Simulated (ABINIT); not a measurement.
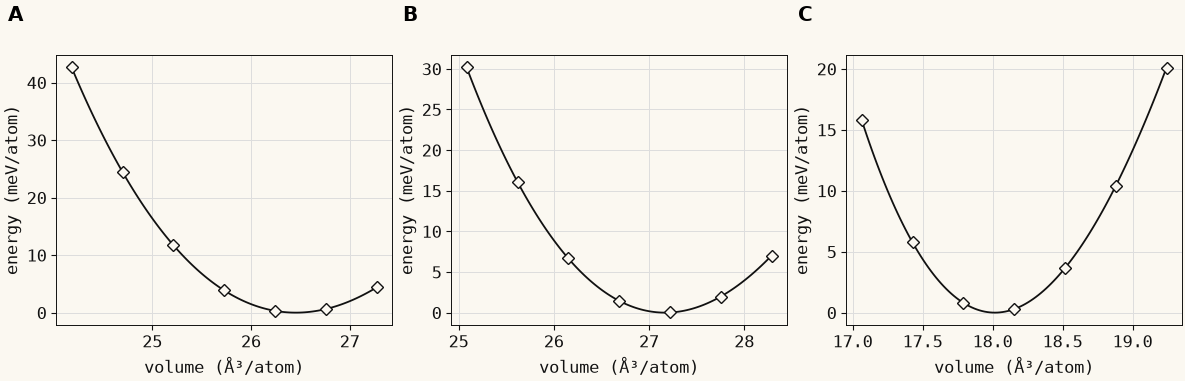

Each panel shows the energy against volume for one of these solids: Ag, Im-3m (No. 229); InP, P6_3mc (No. 186); PbS, R3m (No. 160).

Computed with ABINIT 10.8.3: plane-wave DFT, no spin polarisation; energies at scaled volumes of the given cell, shape and fractions fixed, counted from the fit's minimum, third-order Birch-Murnaghan fit. Level: PBE.

### Which panel belongs to which solid?

A is InP (energy from 0.31 meV/atom to 42.62 meV/atom, V0 26.45 Å³/atom, B0 58.9 GPa); B is PbS (energy from 0.02 meV/atom to 30.17 meV/atom, V0 27.17 Å³/atom, B0 52.5 GPa); C is Ag (energy from 0.29 meV/atom to 20.11 meV/atom, V0 18.02 Å³/atom, B0 89.3 GPa).

For Ag, limits of the calculation: pressures at fixed basis lie under the slope of the energies.

For InP, limits of the calculation: pressures at fixed basis lie under the slope of the energies; the atomic fractions, and in a volume scan the shape, are frozen while scaling, which makes layered, chain and framework solids too stiff.

For PbS, limits of the calculation: pressures at fixed basis lie under the slope of the energies; spin-orbit coupling left out, heavy elements; the atomic fractions, and in a volume scan the shape, are frozen while scaling, which makes layered, chain and framework solids too stiff.

Timing: 3 timed runs behind this (PBE equation of state) took 29 s to 6.8 min of wall time each, on one thread of various Arm Neoverse and Intel Xeon processors. Launch command: `abinit run.abi > log 2>&1`. The hosts were shared with other jobs, which can slow a run.
